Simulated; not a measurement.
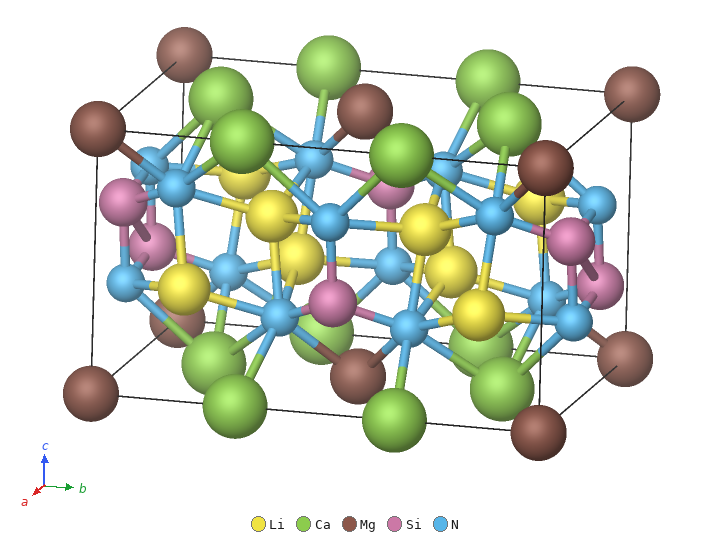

Ball-and-stick representation of a periodic structure, projected slightly off an axis. The conventional unit cell is drawn as a box.

Lattice: a = 5.93 Å, b = 9.83 Å, c = 5.64 Å, α = 90.00°, β = 94.94°, γ = 90.00°.

Pairs joined by sticks: Ca–N up to 3.07 Å, Li–N up to 2.59 Å, Mg–N up to 2.76 Å, N–Si up to 2.11 Å, Si–Si up to 2.58 Å (cut-off distances).

The composition is Li4Ca2MgSi2N6.

**Which of the Bravais lattices applies?**

Base-centred monoclinic.

**Which atoms are bonded to Li?**

Four N in a distorted tetrahedral arrangement at about 2.1 to 2.2 Å.

**Is the bonded network molecular, chain-like, layered or three-dimensional?**

With all bonds counted the structure is a three-dimensional framework. Leaving out the bonds to Ca and Li, what remains is MgSi2N6 chains along [101].

Provenance: a structure listed in the Materials Project. Earlier steps of the study may have refined or changed the cell and positions. The program was used for an electronic-structure calculation on it.

Time and hardware: the run behind this (15 atoms in its input) took 75 s of wall time on one thread of Arm Neoverse V2. Command: `dft run input.yaml --threads 1 --pin off --max-ram 2560MiB --backend cpu --events-out ev --progress --plain --runs-dir out`. The host was shared with other jobs. The program was a development build.
